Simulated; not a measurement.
System: Si (space group I4_1/amd).

How it was computed, with an electronic-structure code: plane-wave DFT, no spin polarisation; energies at scaled volumes of the given cell, shape and fractions fixed, counted from the fit's minimum, third-order Birch-Murnaghan fit. All runs: no spin polarisation.

```
       setting        value
        k mesh        8×8×8
   occupations  Fermi–Dirac
smearing width      0.05 eV
    potentials   built-in PAW
   wave cutoff       420 eV
density cutoff      1680 eV
```

Predict the energy against volume, with one curve for each functional. The cases: PBE0; HSE06.

The fitted equilibrium volumes, smallest first, are PBE0 15.064, HSE06 15.139 Å³/atom. The fitted bulk moduli, smallest first, are HSE06 119.6, PBE0 124.7 GPa.

PBE0:
| volume (Å³/atom) | energy (meV/atom) |
| --- | --- |
| 14.053 | 30.02 |
| 14.352 | 14.33 |
| 14.651 | 4.63 |
| 14.950 | 0.32 |
| 15.249 | 0.86 |
| 15.548 | 5.74 |
| 15.847 | 14.41 |

HSE06:
| volume (Å³/atom) | energy (meV/atom) |
| --- | --- |
| 14.053 | 33.24 |
| 14.352 | 16.82 |
| 14.651 | 6.21 |
| 14.950 | 0.89 |
| 15.249 | 0.30 |
| 15.548 | 3.95 |
| 15.847 | 11.38 |

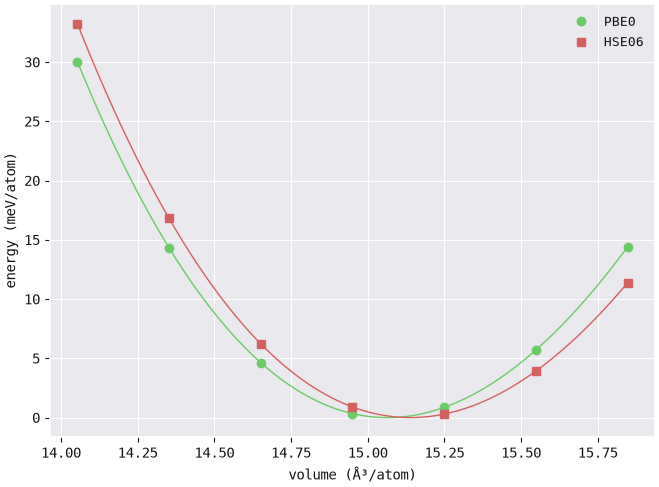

Keep in mind: shape and atomic fractions are frozen while scaling, which makes layered, chain and framework solids too stiff.

Run times: 16 timed runs behind this (inputs of 2 atoms) took 18 s to 5.3 min of wall time each (median 28 s), on 2 threads of AMD EPYC 7R13 (Zen 3), plus one NVIDIA H100 GPU for 14 of the runs. Among them: HSE06 single point (7 runs), 18 to 29 s each on one NVIDIA H100 GPU, with 2 threads; PBE0 equation of state, 5.3 min on 2 threads. Each time covers all that its run computed. The hosts were shared, and the program was a development build.
